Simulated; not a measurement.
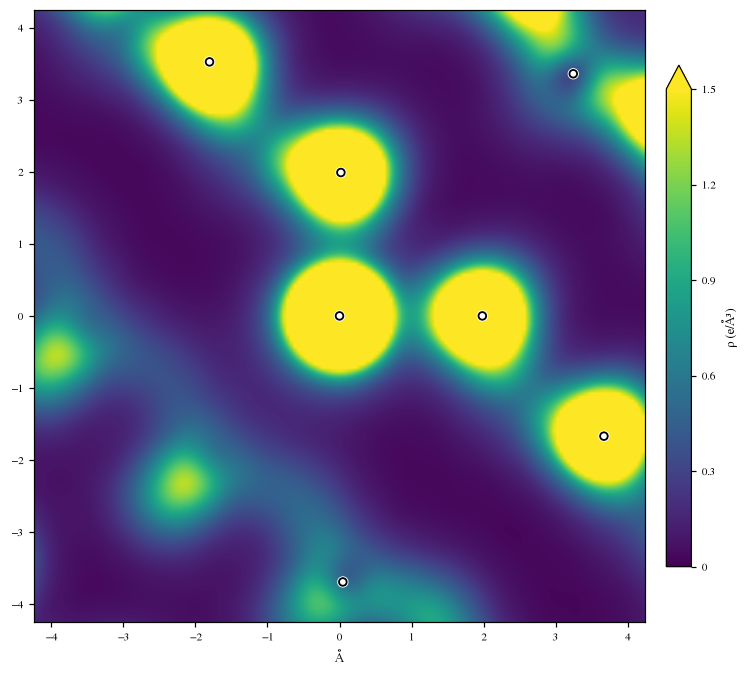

A point defect in BN, in a 48-site supercell (relaxed): valence pseudo-density, on a plane through the defect site (centre) and two of its neighbours; periodic copies of the defect may show near the edges. Circles mark nuclei.

Host space group P1; k mesh 2×2×2, Gaussian smearing of 0.05 eV; spin-polarised. The whole host distorts in the relaxation (its database cell isn't a minimum at this level), so more than the defect changes. The host cell comes from a database of computed structures, not from a measurement. Periodic copies of the defect are only 7.4 Å apart, so its states may overlap. The defect started at one place with small seeded moments; other sites and spin states weren't tried.

Computed with DFT PBE, scalar-relativistic, plane waves, PAW.

**Which defect is it: interstitial Li, a boron vacancy or Sn on a boron site?**

Sn on a boron site: the site holds an atom whose density differs from that of its host twins. Counted by group (filled d shells left out), the cell holds 1 valence electron more than the perfect one, and no moment. The electron count is odd, yet no moment remains: both spins share partly filled bands (by smearing, or filled at some k-points only), which isn't shown to be the ground state.

Run times: 4.5 min (neutral defect) and 11 s (perfect supercell), on 4 threads of Arm Neoverse N1 (shared host).
